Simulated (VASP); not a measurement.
**Run report: CO₂, geometry relaxation (part 2 of 3)**

CO₂ (6 atoms in the cell); Kohn-Sham DFT of a periodic cell, r2SCAN, VASP PAW PBE potentials, recommended, no spin polarisation (VASP 6.6.1); cutoff 600 eV, 12×12×12 k-mesh, Gaussian smearing of 0.03 eV. The structure derives from an entry of the Crystallography Open Database.

Geometry of the input (Å; fractional positions):
```
-1.9961  1.9961  3.0278
1.9961  -1.9961  3.0278
1.9961  1.9961  -3.0278
C  1.0000  0.0000  1.0000
C  0.7500  0.2500  0.5000
O  0.3750  0.2930  0.4180
O  0.7070  0.1250  0.0820
O  0.8750  0.9570  0.5820
O  0.0430  0.6250  0.9180
```

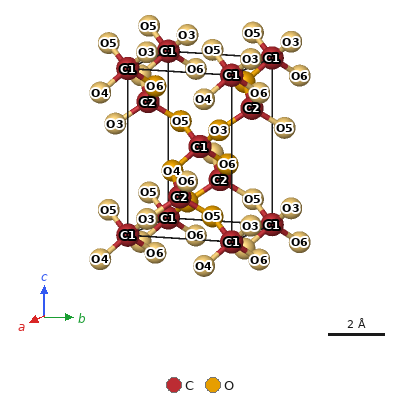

Fig. 1: The structure as given in the input (ball-and-stick view of the cell 2 times as large as that of the calculation, set on its symmetry axes, seen slightly off an axis; neighbours outside the cell are drawn fainter; atoms are numbered from 1 in the order of the input).

Parts of OUTCAR, continued:
```
 Following reciprocal coordinates:
            Coordinates               Weight
  0.000000  0.000000  0.000000      1.000000
  0.083333 -0.000000  0.000000      8.000000
  0.166667 -0.000000  0.000000      8.000000
  0.250000  0.000000 -0.000000      8.000000
  0.333333 -0.000000  0.000000      8.000000
  0.416667  0.000000  0.000000      8.000000
  0.500000  0.000000 -0.000000      4.000000
  0.083333  0.083333  0.000000      8.000000
  0.166667  0.083333  0.000000     16.000000
  0.250000  0.083333  0.000000     16.000000
  0.333333  0.083333  0.000000     16.000000
  0.416667  0.083333  0.000000     16.000000
  0.500000  0.083333 -0.000000     16.000000
 -0.416667  0.083333  0.000000     16.000000
 -0.333333  0.083333 -0.000000     16.000000
 -0.250000  0.083333  0.000000     16.000000
 -0.166667  0.083333  0.000000     16.000000
 -0.083333  0.083333  0.000000      4.000000
  0.166667  0.166667  0.000000      8.000000
  0.250000  0.166667  0.000000     16.000000
  0.333333  0.166667  0.000000     16.000000
  0.416667  0.166667  0.000000     16.000000
  0.500000  0.166667 -0.000000     16.000000
 -0.416667  0.166667 -0.000000     16.000000
 [... further k-points ...]
   k-points           NKPTS =    163   k-points in BZ     NKDIM =    163   number of bands    NBANDS=     20
   number of dos      NEDOS =    301   number of ions     NIONS =      6
   total plane-waves  NPLWV =  46656
   dimension x,y,z NGX =    36 NGY =   36 NGZ =   36
   dimension x,y,z NGXF=    72 NGYF=   72 NGZF=   72
   ions per type =               2   4
   NGX,Y,Z   is equivalent  to a cutoff of  14.46, 14.46, 14.46 a.u.
   NGXF,Y,Z  is equivalent  to a cutoff of  28.91, 28.91, 28.91 a.u.
 SYSTEM =  unknown system
   PREC   = accura    normal or accurate (medium, high low for compatibility)
   ISTART =      0    job   : 0-new  1-cont  2-samecut
   ICHARG =      2    charge: 1-file 2-atom 10-const
   ISPIN  =      1    spin polarized calculation?
   LNONCOLLINEAR =      F non collinear calculations
   LSORBIT =      F    spin-orbit coupling
   LASPH  =      T    aspherical Exc in radial PAW
   ENCUT  =  600.0 eV  44.10 Ry    6.64 a.u.   8.27  8.27  8.27*2*pi/ulx,y,z
   NELM   =     80;   NELMIN=  2; NELMDL= -5     # of ELM steps
   EDIFF  = 0.1E-06   stopping-criterion for ELM
   LREAL  =      F    real-space projection
   EDIFFG = -.1E-01   stopping-criterion for IOM
   NSW    =     40    number of steps for IOM
   IBRION =      2    ionic relax: 0-MD 1-quasi-New 2-CG
   NFREE  =      1    steps in history (QN), initial steepest desc. (CG)
   ISIF   =      4    stress and relaxation
   ISYM   =      2    0-nonsym 1-usesym 2-fastsym
   POTIM  = 0.5000    time-step for ionic-motion
   TEBEG  =    0.0;   TEEND  =   0.0 temperature during run
   PSTRESS=    0.0 pullay stress
   NELECT =      32.0000    total number of electrons
   NUPDOWN=      -1.0000    fix difference up-down
   EMIN   =  10.00;   EMAX   =-10.00  energy-range for DOS
   EFERMI =   0.00;   METHOD = LEGACY
   ISMEAR =     0;   SIGMA  =   0.03  broadening in eV -4-tet -1-fermi 0-gaus
   EFERMI_NEDOS =   21; number of points for ismear=-14 and -15
   IALGO  =     38    algorithm
   IMIX   =      4    mixing-type and parameters
     AMIX     =   0.40;   BMIX     =  1.00
     AMIX_MAG =   1.60;   BMIX_MAG =  1.00
  volume/ion in A,a.u.               =       8.04        54.28
  Fermi-wavevector in a.u.,A,eV,Ry     =   1.427580  2.697736 27.728476  2.037986
  Thomas-Fermi vector in A             =   2.547735
   LORBIT       =      0    0 simple, 1 ext, 2 COOP (PROOUT), +10 PAW based schemes
   METAGGA = R2SCAN    functional components
   LHFCALC =     F    Hartree Fock is set to
   AEXX    =    0.0000 exact exchange contribution
   IVDW    =     0    specifies the selected vdW correction
   LEPSILON=     F    determine dielectric tensor
   LRPA    =     F    only Hartree local field effects (RPA)
 conjugate gradient relaxation of ions
 non-spin polarized calculation
 Gauss-broadening in eV      SIGMA  =   0.03
  energy-cutoff  :      600.00
  volume of cell :       48.26
 maximum number of plane-waves:      1628
 NGX is ok and might be reduce to    36
   NGX = 17   NGY = 17   NGZ = 17

--------------------------------------- Ionic step        1  -------------------------------------------

 number of electron      31.9999999 magnetization

 Free energy of the ion-electron system (eV)
  ---------------------------------------------------
  ext. energy  EPLUGINS =         0.00000000
  ---------------------------------------------------
  free energy    TOTEN  =       -49.28119980 eV

  energy without entropy =      -49.28119980  energy(sigma->0) =      -49.28119980

------------------------ aborting loop because EDIFF is reached ----------------------------------------

  FORCE on cell =-STRESS in cart. coord.  units (eV):
  Direction    XX          YY          ZZ          XY          YZ          ZX
  --------------------------------------------------------------------------------------
  -------------------------------------------------------------------------------------
  Total       -4.5462795     -4.5462795     -4.1558995      0.0000000      0.0000000      0.0000000
  in kB     -150.9363649   -150.9363649   -137.9757565      0.0000000      0.0000000      0.0000000
  external PRESSURE =    -146.6161621 kB  Pullay stress =       0.0000000 kB

 VOLUME and BASIS-vectors are now :
 -----------------------------------------------------------------------------
  energy-cutoff  :      600.00
  volume of cell :       48.26
      direct lattice vectors                 reciprocal lattice vectors
    -1.996149924  1.996149924  3.027795425     0.000000000  0.250482188  0.165136652
     1.996149924 -1.996149924  3.027795425     0.250482188  0.000000000  0.165136652
     1.996149924  1.996149924 -3.027795425     0.250482188  0.250482188  0.000000000

 POSITION                                       TOTAL-FORCE (eV/Angst)
 -----------------------------------------------------------------------------------
      0.00000      0.00000      0.00000        -0.000000      0.000000      0.000000
      0.00000      1.99615      1.51390        -0.000000      0.000000     -0.000000
      0.67077      0.99807      0.75695        -0.782589      0.000000      0.000000
     -0.99807      1.32538      2.27085        -0.000000      0.782589      0.000000
      1.32538      0.99807      3.78474         0.782589      0.000000      0.000000
      2.99422      0.67077     -0.75695        -0.000000     -0.782589      0.000000
 -----------------------------------------------------------------------------------
    total drift:                                0.000002      0.000002      0.000002

  FREE ENERGIE OF THE ION-ELECTRON SYSTEM (eV)
  ---------------------------------------------------
  free  energy   TOTEN  =       -49.2811998030 eV

  energy  without entropy=      -49.2811998030  energy(sigma->0) =      -49.28119980

--------------------------------------- Ionic step        2  -------------------------------------------

 number of electron      32.0000000 magnetization

------------------------ aborting loop because EDIFF is reached ----------------------------------------

  FORCE on cell =-STRESS in cart. coord.  units (eV):
  Direction    XX          YY          ZZ          XY          YZ          ZX
  --------------------------------------------------------------------------------------
  -------------------------------------------------------------------------------------
  Total       -2.1132176     -2.1132176     -3.1263484      0.0000000      0.0000000      0.0000000
  in kB      -70.1587708    -70.1587708   -103.7946858      0.0000000      0.0000000      0.0000000
  external PRESSURE =     -81.3707424 kB  Pullay stress =       0.0000000 kB

 VOLUME and BASIS-vectors are now :
 -----------------------------------------------------------------------------
  energy-cutoff  :      600.00
  volume of cell :       48.26
      direct lattice vectors                 reciprocal lattice vectors
    -1.994063581  1.994063581  3.034134564     0.000000000  0.250744261  0.164791636
     1.994063581 -1.994063581  3.034134564     0.250744261  0.000000000  0.164791636
     1.994063581  1.994063581 -3.034134564     0.250744261  0.250744261  0.000000000

 POSITION                                       TOTAL-FORCE (eV/Angst)
 -----------------------------------------------------------------------------------
      3.98813      0.00000      0.00000         0.000000      0.000000     -0.000000
     -0.00000      1.99406      1.51707         0.000000      0.000000      0.000000
      0.63236      0.99703      0.75853         0.070834     -0.000000     -0.000000
     -0.99703      1.36171      2.27560         0.000000     -0.070834      0.000000
      1.36171      0.99703      3.79267        -0.070834      0.000000      0.000000
      2.99110      0.63236     -0.75853         0.000000      0.070834     -0.000000
 -----------------------------------------------------------------------------------
    total drift:                                0.000001      0.000001      0.000001

  FREE ENERGIE OF THE ION-ELECTRON SYSTEM (eV)
  ---------------------------------------------------
  free  energy   TOTEN  =       -49.3340754971 eV

  energy  without entropy=      -49.3340754971  energy(sigma->0) =      -49.33407550

--------------------------------------- Ionic step        3  -------------------------------------------

 number of electron      32.0000001 magnetization

------------------------ aborting loop because EDIFF is reached ----------------------------------------

  FORCE on cell =-STRESS in cart. coord.  units (eV):
  Direction    XX          YY          ZZ          XY          YZ          ZX
  --------------------------------------------------------------------------------------
  -------------------------------------------------------------------------------------
  Total       -2.3568548     -2.3568548     -3.2384692      0.0000000     -0.0000000      0.0000000
  in kB      -78.2475193    -78.2475193   -107.5170961      0.0000000     -0.0000000      0.0000000
  external PRESSURE =     -88.0040449 kB  Pullay stress =       0.0000000 kB

 VOLUME and BASIS-vectors are now :
 -----------------------------------------------------------------------------
  energy-cutoff  :      600.00
  volume of cell :       48.26
      direct lattice vectors                 reciprocal lattice vectors
    -1.994268068  1.994268068  3.033512374     0.000000000  0.250718551  0.164825436
     1.994268068 -1.994268068  3.033512374     0.250718551  0.000000000  0.164825436
     1.994268068  1.994268068 -3.033512374     0.250718551  0.250718551  0.000000000

 POSITION                                       TOTAL-FORCE (eV/Angst)
 -----------------------------------------------------------------------------------
     -0.00000      0.00000      0.00000         0.000000      0.000000      0.000000
     -0.00000      1.99427      1.51676         0.000000      0.000000      0.000000
      0.63613      0.99713      0.75838        -0.012275      0.000000      0.000000
     -0.99713      1.35814      2.27513         0.000000      0.012275      0.000000
      1.35814      0.99713      3.79189         0.012275      0.000000      0.000000
      2.99140      0.63613     -0.75838         0.000000     -0.012275      0.000000
 -----------------------------------------------------------------------------------
    total drift:                                0.000001      0.000001      0.000001

  FREE ENERGIE OF THE ION-ELECTRON SYSTEM (eV)
  ---------------------------------------------------
  free  energy   TOTEN  =       -49.3347038656 eV

  energy  without entropy=      -49.3347038656  energy(sigma->0) =      -49.33470387

--------------------------------------- Ionic step        4  -------------------------------------------

 number of electron      32.0000000 magnetization

------------------------ aborting loop because EDIFF is reached ----------------------------------------

  FORCE on cell =-STRESS in cart. coord.  units (eV):
  Direction    XX          YY          ZZ          XY          YZ          ZX
  --------------------------------------------------------------------------------------
  -------------------------------------------------------------------------------------
  Total       -2.3792492     -2.3792492     -2.9603914      0.0000000      0.0000000      0.0000000
  in kB      -78.9910121    -78.9910121    -98.2849203      0.0000000      0.0000000      0.0000000
  external PRESSURE =     -85.4223148 kB  Pullay stress =       0.0000000 kB

 VOLUME and BASIS-vectors are now :
 -----------------------------------------------------------------------------
  energy-cutoff  :      600.00
  volume of cell :       48.26
      direct lattice vectors                 reciprocal lattice vectors
    -1.998826227  1.998826227  3.019692797     0.000000000  0.250146808  0.165579757
     1.998826227 -1.998826227  3.019692797     0.250146808  0.000000000  0.165579757
     1.998826227  1.998826227 -3.019692797     0.250146808  0.250146808  0.000000000

 POSITION                                       TOTAL-FORCE (eV/Angst)
```

Cost: the r2SCAN relaxation behind this (6 atoms in its input) took 14 min on 2 MPI ranks of Intel Xeon 6975P-C (Granite Rapids). Command: `mpirun -np 2 vasp_std > vasp.out`. The host was shared, so the time is rough.
